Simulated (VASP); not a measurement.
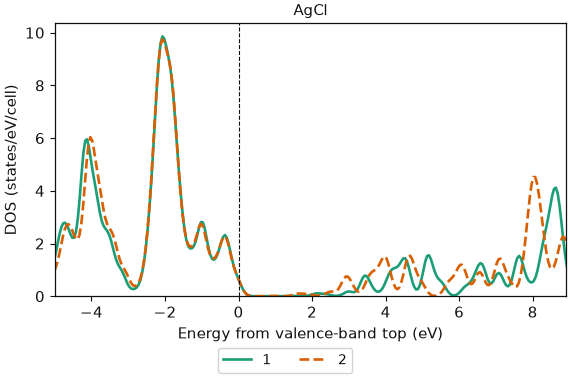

Total densities of states of AgCl, space group Fm-3m (No. 225), 2 atoms in the cell, by two methods on the same cell. The curves are built from the levels of the k mesh with Gaussians 0.3 eV wide, which also blur the band edges. Each is counted from its own valence-band top.

Question: Which curve is which? The methods: r2SCAN (VASP), PBE (VASP).

Answer: 1 is r2SCAN (VASP); 2 is PBE (VASP). r2SCAN (VASP) gives a gap of 1.42 eV and PBE (VASP) gives a gap of 0.91 eV.

Settings. r2SCAN (VASP): DFT, r2SCAN, plane waves, PAW, 8×8×8 k mesh, 520 eV cutoff (VASP). PBE (VASP): DFT, PBE, plane waves, PAW, 8×8×8 k mesh, 520 eV cutoff (VASP).

Time and hardware: of two timed runs behind this (inputs of 2 atoms), the shorter took 21 s of wall time and the longer 85 s, on one MPI rank of Intel Xeon Platinum 8488C. The hosts were shared with other jobs, which can slow a run.
